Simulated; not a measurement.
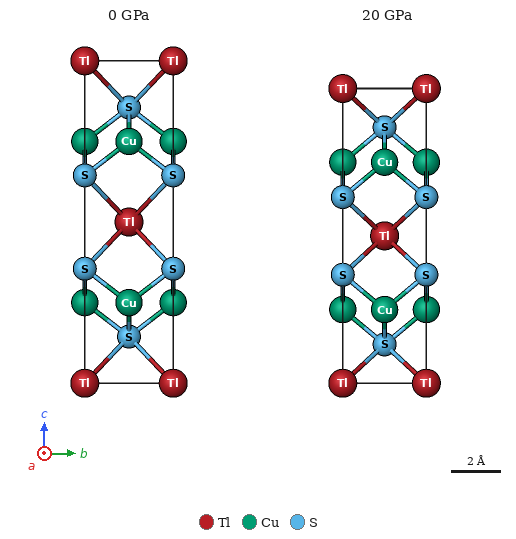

Solid TlCu2S2 (set up in I4/mmm), relaxed (cell and atoms) at several target pressures. The picture shows the first and the last member. Style: ball-and-stick. Shown: the conventional cell (2 times the calculation's cell), along the a axis. Lengths and directions refer to the drawn axes.

Computed with an electronic-structure code: LDA, built-in PAW. Settings: plane-wave cutoff 420 eV; k-point mesh 7 × 7 × 7; occupations fermi-dirac; smearing width 0.05 eV; no spin polarisation; cell and atoms relaxed; force threshold 0.01 eV/Å.

```
pressure (GPa)  volume (Å³/atom)  a (Å)   c (Å)
             0            17.581  3.640  13.272
             2                 ?      ?       ?
             5            16.385  3.572  12.842
            10            15.535  3.522  12.526
            20            14.369  3.441  12.132
```

### One row is withheld. What does the calculation give there?

Murnaghan's form V = V₀(1 + B′P/B₀)^(−1/B′), with V₀ = 17.581 Å³ from the row at zero pressure, fits the other rows with B₀ = 59.9 GPa and B′ = 4.63 (largest miss 0.002 Å³). At 2 GPa it gives 17.581 × (1 + 4.63 × 2/59.9)^(−1/4.63) = 17.044 Å³ per atom. The calculation gives 17.041 Å³/atom (a = 3.610 Å, c = 13.078 Å). The estimate is 0.003 Å³/atom too high. From the first member to the last: S–Tl 3.211 → 2.911 Å, Cu–Cu 2.574 → 2.433 Å, Cu–S 2.295 → 2.241 Å.

The whole series:

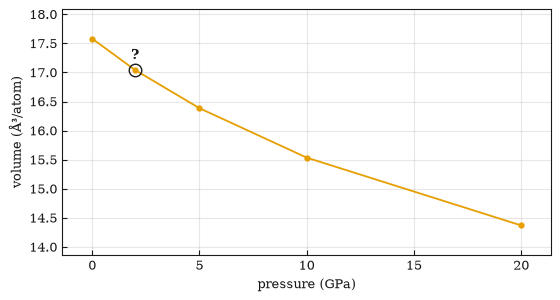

Whether another phase lies lower wasn't checked.

Cost: 5 timed runs behind this (LDA cell relaxation; inputs of 5 atoms) took 29 to 41 s of wall time each (median 29 s), on 2 threads of Arm Neoverse V1. Launch command: `dft run input.yaml --threads 2 --pin off --max-ram 5632MiB --backend cpu --events-out ev --progress --plain --runs-dir out`. The hosts were shared with other jobs. The program was a development build.
